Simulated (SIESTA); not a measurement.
# A series of single points on CaF$_{2}$

System: CaF$_{2}$ (Pmc2₁, 6 atoms in the cell).
Method: Kohn-Sham DFT of a periodic cell, PBEsol, PseudoDojo 0.4 standard, converted to PSML, no spin polarisation (SIESTA 5.4.2).

The 7 runs differ only in the geometry, by an even scaling of the cell at fixed fractional positions. The structure derives from a Materials Project entry.

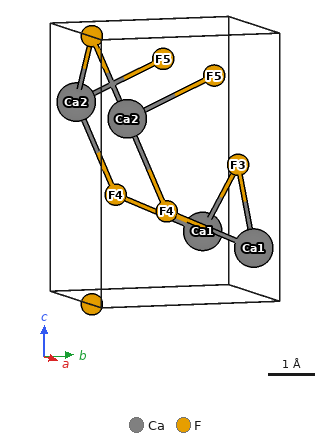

Figure 1. The structure of run 4 (ball-and-stick view of the cell of the calculation, seen slightly off an axis; atoms are numbered from 1 in the order of the input). An atom can appear more than once, as a periodic image.

**Input of run 4**
```
SystemName                      CaF2
SystemLabel                     CaF2
NumberOfSpecies                 2
NumberOfAtoms                   6
%block ChemicalSpeciesLabel
  1  20 Ca
  2   9 F
%endblock ChemicalSpeciesLabel

LatticeConstant                 1.0 Ang
%block LatticeVectors
     3.5325020000     0.0000000000     0.0000000000
     0.0000000000     4.1674390000     0.0000000000
     0.0000000000     0.0000000000     5.9777780000
%endblock LatticeVectors
AtomicCoordinatesFormat         Fractional
%block AtomicCoordinatesAndAtomicSpecies
     0.0000000000     0.8550330000     0.2019110000  1  Ca
     0.0000000000     0.1449670000     0.7019110000  1  Ca
     0.5000000000     0.9103650000     0.4800810000  2  F
     0.0000000000     0.3668200000     0.3510080000  2  F
     0.0000000000     0.6331800000     0.8510080000  2  F
     0.5000000000     0.0896350000     0.9800810000  2  F
%endblock AtomicCoordinatesAndAtomicSpecies

%block kgrid.MonkhorstPack
    6   0   0  0.0
    0   5   0  0.0
    0   0   4  0.0
%endblock kgrid.MonkhorstPack
XC.Functional                   GGA
XC.Authors                      PBEsol
PAO.BasisSize                   DZP
PAO.EnergyShift                 0.003 Ry
Mesh.Cutoff                     800 Ry
OccupationFunction              FD
ElectronicTemperature           0.05 eV
MaxSCFIterations                120
SCF.MustConverge                false
SCF.Mixer.Method                Pulay
SCF.Mixer.Weight                0.25
SCF.Mixer.History               8
SCF.DM.Tolerance                5.0e-05
SCF.H.Tolerance                 1.0e-03 eV
WriteForces                     true
Charge.Mulliken                 end
%block PAO.Basis
  Ca 5
  n=3 0 2
    3.547 0.000
  n=4 0 2
    9.500 0.000
  n=3 1 2
    4.089 0.000
  n=4 1 1
    9.500
  n=3 2 1
    7.000
%endblock PAO.Basis
```

Command:
```bash
siesta < CaF2.fdf > CaF2.out 2>&1
```

Lattice vectors (Å) and fractional positions of run 4:
```
   3.532502    0.000000    0.000000
   0.000000    4.167439    0.000000
   0.000000    0.000000    5.977778
Ca  0.000000  0.855033  0.201911
Ca  0.000000  0.144967  0.701911
F   0.500000  0.910365  0.480081
F   0.000000  0.366820  0.351008
F   0.000000  0.633180  0.851008
F   0.500000  0.089635  0.980081
```

Run 2 differs from it as follows:
```diff
-     3.5325020000     0.0000000000     0.0000000000
-     0.0000000000     4.1674390000     0.0000000000
-     0.0000000000     0.0000000000     5.9777780000
+     3.4847596340     0.0000000000     0.0000000000
+     0.0000000000     4.1111153523     0.0000000000
+     0.0000000000     0.0000000000     5.8969873125
```

**Results, with one run withheld**

```csv
run,volume per atom (Å³),"free energy per atom, from the lowest run given (meV)",pressure (GPa),gap on the mesh (eV)
1,13.787,0.00,1.10,6.30
2,14.080,?,?,?
3,14.374,2.35,−2.24,6.18
4,14.667,7.80,−3.69,6.11
5,14.960,15.77,−4.97,6.05
6,15.254,25.94,−6.12,5.97
7,15.547,38.10,−7.13,5.90
```

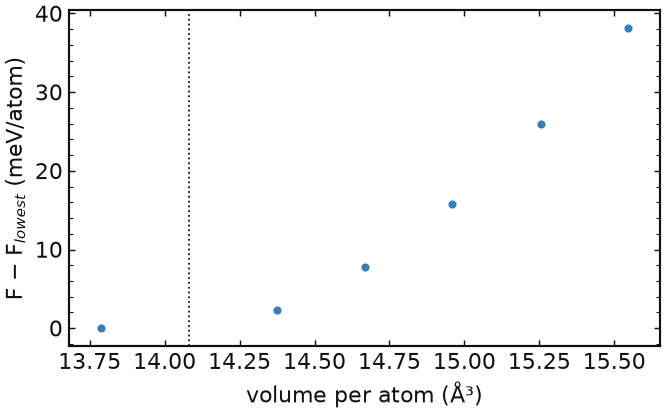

Figure 2. Free energy per atom of the runs given; the dotted line marks run 2.

Estimate the energy of run 2 from the others.

A cubic polynomial in V^(−2/3) (the Birch–Murnaghan form), fitted to the 6 runs given, misses them by at most 0.02 meV per atom. With x = V^(−2/3) − 0.16630 Å⁻², it reads F = 9.7118 − 3360 x + 2.7227e+05 x² + 1.8301e+05 x³ (meV per atom). At run 2 it gives −0.37 meV per atom, and the run itself gives −0.35. The slope of the fit gives a pressure −dF/dV of −0.67 GPa there, and the run prints −0.68 GPa. The fit has its minimum at 13.966 Å³ per atom, where V d²F/dV² gives 83.6 GPa. Cell shape and fractional positions are held, so this is the stiffness under even scaling; the relaxed bulk modulus wasn't computed. The gap on the mesh goes, without turning, from 6.30 eV in run 1 to 5.90 eV in run 7; run 2 has 6.24 eV. These are gaps of this functional on this mesh, which can miss the band edges; they aren't the measured gap.

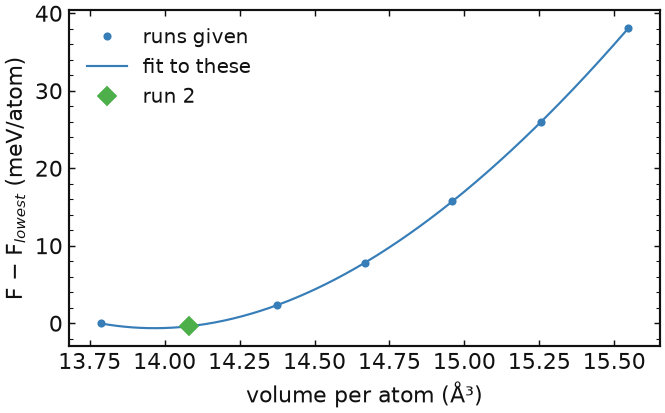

Figure 3. The fit and the withheld run.

**Some lines of the output (run 2)**
```
[...]
outcell: Cell volume (Ang**3)        :     84.4817
stepf: Fermi-Dirac step function
siesta: Etot    =     -4786.178333
siesta: FreeEng =     -4786.178333
        iscf     Eharris(eV)        E_KS(eV)     FreeEng(eV)     dDmax    Ef(eV) dHmax(eV)
siesta: E_KS(eV) =            -4788.4774
siesta: E_KS - E_eggbox =     -4788.4774
siesta: Etot    =     -4788.477355
siesta: FreeEng =     -4788.477355
siesta:         Fermi =      -5.173526
siesta: Cell volume =         84.481708 Ang**3
    Orbital volume contribution        =           4.743555 eV
```

Notes: Points of doubt noted for this run: mulliken charges of long orbitals. With a small basis of atomic orbitals these values can differ much from converged plane-wave results.

Timing: 7 timed runs behind this (PBEsol single point; inputs of 6 atoms) took 79 to 83 s of wall time each (median 82 s), on one thread of Arm Neoverse V2. The hosts were shared, so the times are rough.
